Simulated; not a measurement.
Given this structure:

```xyz
15
Lattice="5.6053 0.0000 0.0000 -2.8027 4.8544 0.0000 0.0000 0.0000 6.5607" Properties=species:S:1:pos:R:3 pbc="T T T"
Sr    0.0000    0.0000    0.0000
Ti    0.0000    0.0000    3.2804
O     1.4013    4.0453    2.1869
O    -1.4013    4.0453    2.1869
O     0.0000    1.6181    2.1869
Sr    2.8027    1.6181    2.1869
Ti    2.8027    1.6181    5.4673
O     1.4013    0.8091    4.3738
O     4.2040    0.8091    4.3738
O     2.8027    3.2362    4.3738
Sr    0.0000    3.2362    4.3738
Ti    0.0000    3.2362    1.0935
O     4.2040    2.4272    0.0000
O     1.4013    2.4272    0.0000
O     2.8027    0.0000    0.0000
```

Before looking at a picture, describe the arrangement of atoms.

The solid is SrTiO3. The lattice is rhombohedral (trigonal R) and the space group R-3m (No. 166). The cell has 15 atoms, namely 3 Sr, 3 Ti, 9 O. The neighbours of Sr are twelve O in a cuboctahedral arrangement at 2.72 to 2.80 Å. Ti bonds to six O in an octahedral arrangement at 1.95 Å. Around each O lie four Sr and two Ti in a distorted octahedral arrangement (2.72 to 2.80 Å to Sr, 1.95 Å to Ti). The bonds build a three-dimensional framework.

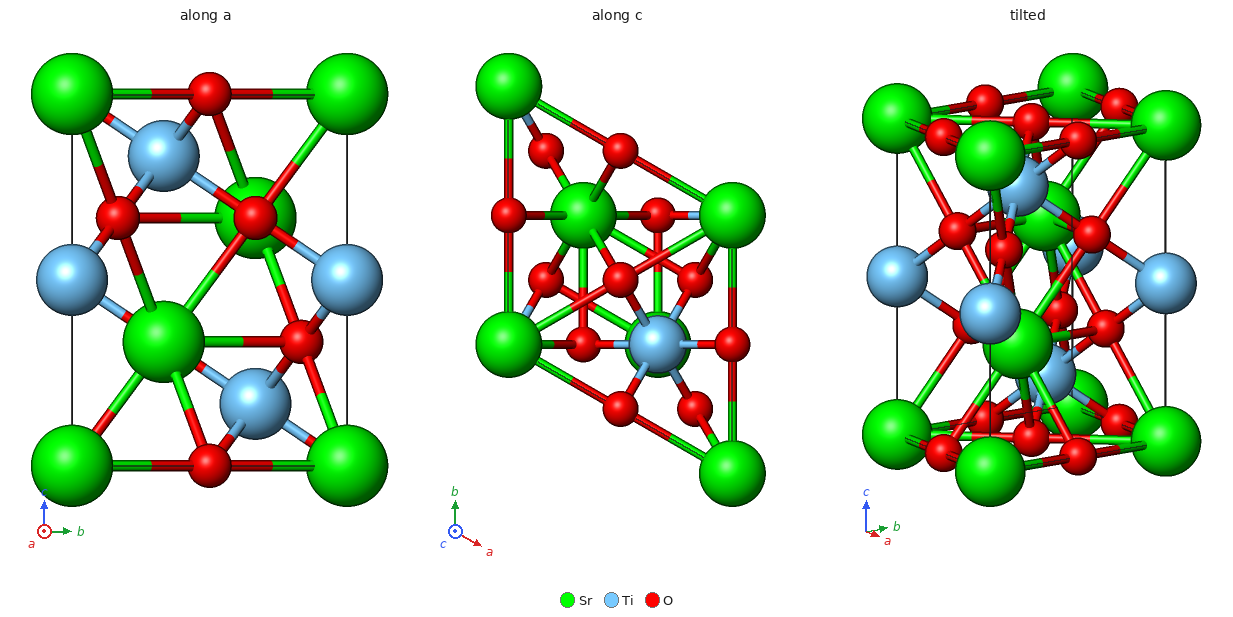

The figure gives a ball-and-stick picture of the atoms, viewed along the a axis, along the c axis and slightly off an axis. The wireframe shows the conventional unit cell. Colours: strontium green, titanium blue, oxygen red.

Provenance: a structure as deposited in the Crystallography Open Database. The cell was then strained or its atoms displaced on purpose. An electronic-structure calculation with the program was run on it.

At this level of theory the cell isn't at rest (compressed, at 5 GPa), so its distances can differ from those at equilibrium, the more so the softer the solid.

Time and hardware: the run behind this (5 atoms in its input) took 17 s of wall time on 2 threads of Arm Neoverse V1, with a peak memory of 0.88 GiB. Launch command: `dft run input.yaml --threads 2 --pin off --max-ram 6144MiB --backend cpu --events-out ev --progress --plain --runs-dir out`. The host was shared with other jobs. The program was a development build.
